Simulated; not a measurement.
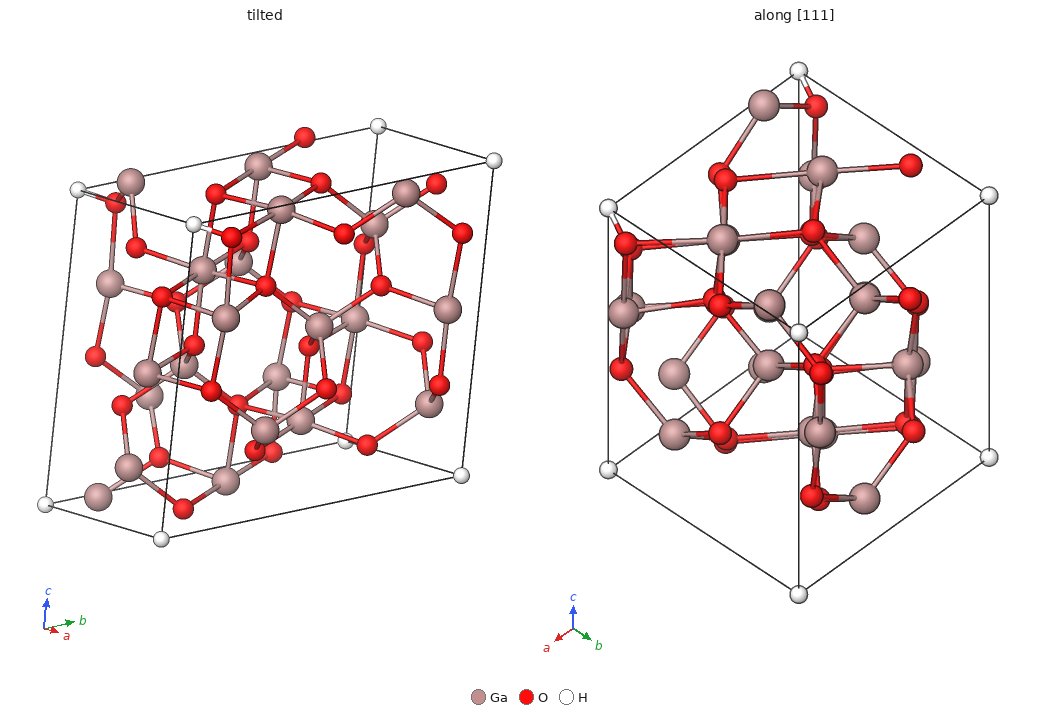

Structure drawing (ball-and-stick), viewed slightly off an axis and along [111]. One simulation cell is outlined, and atoms on its boundary appear in each equivalent place.

Caption:

The solid is Ga$_{16}$HO$_{24}$. There is no symmetry operation other than the lattice translations (P1). Content of the cell: 16 Ga, 1 H, 24 O (Z = 1). About every H there is one O. The bonds build a three-dimensional framework.

The cell started as a structure listed in the Materials Project, repeated into a supercell with a point defect put in. The atoms were relaxed in a fixed cell with the program, DFT PBEsol, scalar-relativistic, plane waves, PAW.

Timing: the PBEsol relaxation behind this took 30 s (wall time) on 4 threads of Intel Xeon 6975P-C (Granite Rapids). Shared host; development build.
